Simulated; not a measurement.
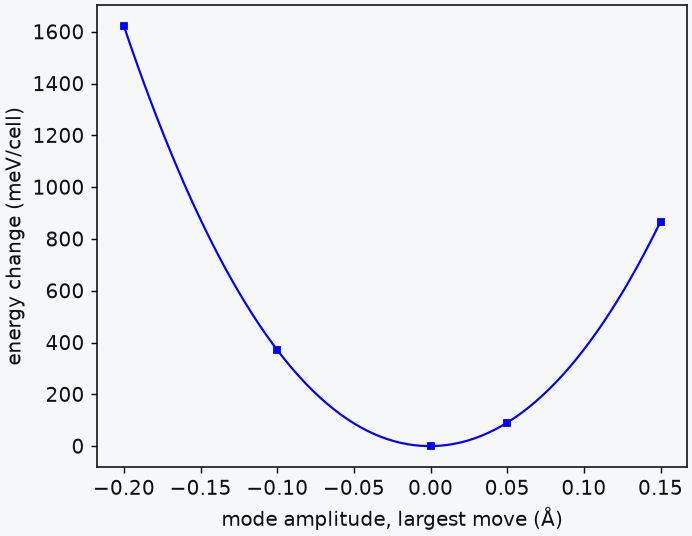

The plot gives the computed energy change against mode amplitude.

How it was computed, with an electronic-structure code: a normal mode of the cell frozen into a crystal at growing amplitude, by plane-wave density functional theory with PAW datasets, free energies less that of the undisturbed cell, pressure positive in compression; scalar-relativistic. Level: r2SCAN, no spin polarisation.

Question: For which of these solids was it computed?
A. Ag, Im-3m (No. 229), 17.5 Å³/atom
B. Ni₂Ge, P6_3/mmc (No. 194), 11.5 Å³/atom
C. AlNi, P4/mmm (No. 123), 11.7 Å³/atom

Answer: B, Ni₂Ge: energy change from 0.0 meV/cell to 1621.0 meV/cell. The others give: AlNi, energy change from 0.0 meV/cell to 275.0 meV/cell; Ag, energy change from 0.0 meV/cell to 64.2 meV/cell.

For AlNi, limits of the calculation: no spin polarisation, a magnetic state may lie lower.

For Ni₂Ge, limits of the calculation: no spin polarisation, a magnetic state may lie lower.

Run times: 23 of the runs behind this (r2SCAN single point; inputs of 2 to 6 atoms) took 20 s to 3.3 min of wall time each (median 57 s), on 1 to 2 threads of various AMD EPYC and Intel Xeon processors. The hosts were shared, and the program was a development build.
